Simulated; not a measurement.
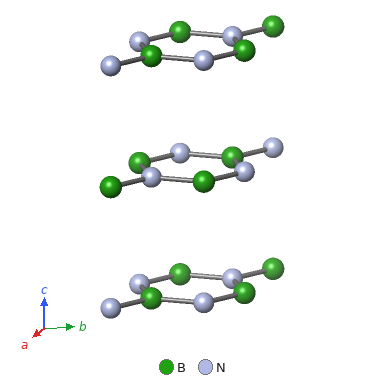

System: HCl on a slab of content BN. The picture shows the clean slab (repeated in the plane, vacuum cut away).

Structure:
```yaml
crystal:
  lattice:
    - [5.01288, 0.00000, 0.00000]
    - [-2.50644, 4.34128, 0.00000]
    - [0.00000, 0.00000, 23.61685]
  atoms:
    - { symbol: B, position: [0.16667, 0.33333, 0.35991] }
    - { symbol: B, position: [0.16667, 0.83333, 0.35991] }
    - { symbol: B, position: [0.66667, 0.33333, 0.35991] }
    - { symbol: B, position: [0.66667, 0.83333, 0.35991] }
    - { symbol: N, position: [0.33333, 0.16667, 0.35991] }
    - { symbol: N, position: [0.33333, 0.66667, 0.35991] }
    - { symbol: N, position: [0.83333, 0.16667, 0.35991] }
    - { symbol: N, position: [0.83333, 0.66667, 0.35991] }
    - { symbol: B, position: [0.33333, 0.16667, 0.50000] }
    - { symbol: B, position: [0.33333, 0.66667, 0.50000] }
    - { symbol: B, position: [0.83333, 0.16667, 0.50000] }
    - { symbol: B, position: [0.83333, 0.66667, 0.50000] }
    - { symbol: N, position: [0.16667, 0.33333, 0.50000] }
    - { symbol: N, position: [0.16667, 0.83333, 0.50000] }
    - { symbol: N, position: [0.66667, 0.33333, 0.50000] }
    - { symbol: N, position: [0.66667, 0.83333, 0.50000] }
    - { symbol: B, position: [0.16667, 0.33333, 0.64009] }
    - { symbol: B, position: [0.16667, 0.83333, 0.64009] }
    - { symbol: B, position: [0.66667, 0.33333, 0.64009] }
    - { symbol: B, position: [0.66667, 0.83333, 0.64009] }
    - { symbol: N, position: [0.33333, 0.16667, 0.64009] }
    - { symbol: N, position: [0.33333, 0.66667, 0.64009] }
    - { symbol: N, position: [0.83333, 0.16667, 0.64009] }
    - { symbol: N, position: [0.83333, 0.66667, 0.64009] }
```

Input of one of the runs behind the figure:
```
crystal:
  lattice:
    - [5.0128762177, 0.0, 0.0]
    - [-2.5064381088, 4.3412781505, 0.0]
    - [0.0, 0.0, 26.2768490528]
  atoms:
    - { symbol: B, position: [0.1666666667, 0.3333333333, 0.323478663] }
    - { symbol: B, position: [0.1666666667, 0.8333333333, 0.323478663] }
    - { symbol: B, position: [0.6666666667, 0.3333333333, 0.323478663] }
    - { symbol: B, position: [0.6666666667, 0.8333333333, 0.323478663] }
    - { symbol: "N", position: [0.3333333333, 0.1666666667, 0.323478663] }
    - { symbol: "N", position: [0.3333333333, 0.6666666667, 0.323478663] }
    - { symbol: "N", position: [0.8333333333, 0.1666666667, 0.323478663] }
    - { symbol: "N", position: [0.8333333333, 0.6666666667, 0.323478663] }
    - { symbol: B, position: [0.3333333333, 0.1666666667, 0.4493851033] }
    - { symbol: B, position: [0.3333333333, 0.6666666667, 0.4493851033] }
    - { symbol: B, position: [0.8333333333, 0.1666666667, 0.4493851033] }
    - { symbol: B, position: [0.8333333333, 0.6666666667, 0.4493851033] }
    - { symbol: "N", position: [0.1666666667, 0.3333333333, 0.4493851033] }
    - { symbol: "N", position: [0.1666666667, 0.8333333333, 0.4493851033] }
    - { symbol: "N", position: [0.6666666667, 0.3333333333, 0.4493851033] }
    - { symbol: "N", position: [0.6666666667, 0.8333333333, 0.4493851033] }
    - { symbol: B, position: [0.1666666667, 0.3333333333, 0.5752915436] }
    - { symbol: B, position: [0.1666666667, 0.8333333333, 0.5752915436] }
    - { symbol: B, position: [0.6666666667, 0.3333333333, 0.5752915436] }
    - { symbol: B, position: [0.6666666667, 0.8333333333, 0.5752915436] }
    - { symbol: "N", position: [0.3333333333, 0.1666666667, 0.5752915436] }
    - { symbol: "N", position: [0.3333333333, 0.6666666667, 0.5752915436] }
    - { symbol: "N", position: [0.8333333333, 0.1666666667, 0.5752915436] }
    - { symbol: "N", position: [0.8333333333, 0.6666666667, 0.5752915436] }
    - { symbol: Cl, position: [0.8333333333, 0.6666666667, 0.6681489481] }
    - { symbol: H, position: [0.6179555256, 0.4433880745, 0.6932661148] }
basis:
  ecutwfc: 420
kpoints:
  mp_grid: { grid: [6, 6, 1] }
hamiltonian:
  xc: pbe
  dispersion: d3bj
scf:
  occupations: { method: gaussian, width: 0.05 }
output:
  forces: true
  eigenvalues: true
relax:
  adjacent_minimum: "off"
  f_tol: 0.03
  max_steps: 70
  constraints: [{ sites: [0, 1, 2, 3, 4, 5, 6, 7] }]
efield:
  axis: 3
  dipole_correction: true
  ramp_width: 0.04
```

Launched with:
```bash
dft run input.yaml --threads 4 --pin off --max-ram 10240MiB --backend cpu --events-out ev --progress --plain --runs-dir out
```

Method: adsorption at several starting sites on a slab cut from the named crystal, one adsorbate a surface cell, the lower planes held, the adsorption energy counts from the clean slab and the free, spin-polarised adsorbate, negative where bound, plane waves with PAW datasets, Γ-centred k mesh. Level: PBE with D3(BJ), no spin polarisation.

- crystal formula: BN
- crystal space group number: 194
- Miller index h: 0
- Miller index k: 0
- Miller index l: 1
- top plane: BN
- bottom plane: BN
- planes: 3
- surface cell: (2, 2)
- slab thickness as cut: 6.62 Å
- vacuum: 17 Å
- surface area: 21.76 Å²
- wave cutoff: 420 eV
- k mesh: 6×6×1
- occupations: Gaussian
- smearing width: 0.05 eV
- boundary: dipole corrected
- adsorbate: HCl

Sites are named by a rule of distances and placed in fractions of the cell vectors a and b; the slab's top layers relax too; key: 1 = top site at (0.83, 0.67); 2 = hollow site at (0.00, 0.00).

Describe the result: the adsorption energy of each starting site.

The adsorbate slid sideways from no. 1 (by 1.4 Å). Among these starts the lowest is no. 1, at −0.188 eV; no. 2 is 0.013 eV higher.

| starting site | adsorption energy (eV) | height over highest slab atom (Å) | lateral move (Å) | dipole change (e Å) |
| --- | --- | --- | --- | --- |
| no. 1 | −0.188 | 3.398 | 1.38 | −0.130 |
| no. 2 | −0.175 | 3.486 | 0.02 | −0.078 |

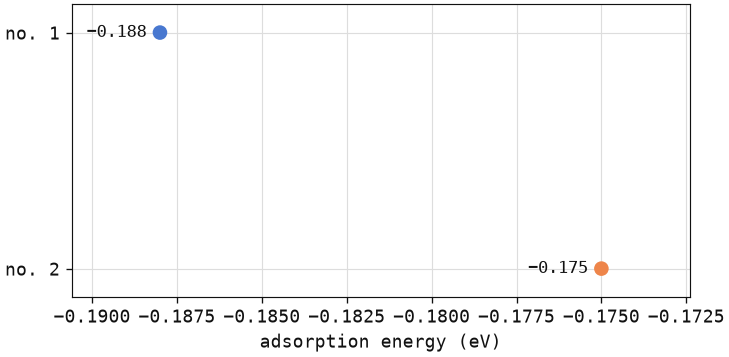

Limits of the calculation: highest levels loosely converged; xc potential rough in thin density.

Time and hardware: 3 timed runs behind this (PBE+D3(BJ) relaxation; inputs of 24 to 26 atoms) took 9.8 s to 8.9 min of wall time each, on 4 threads of Intel Xeon Platinum 8259CL (Skylake/Cascade Lake) or Intel Xeon Platinum 8375C (Ice Lake). The hosts were shared with other jobs. The program was a development build.
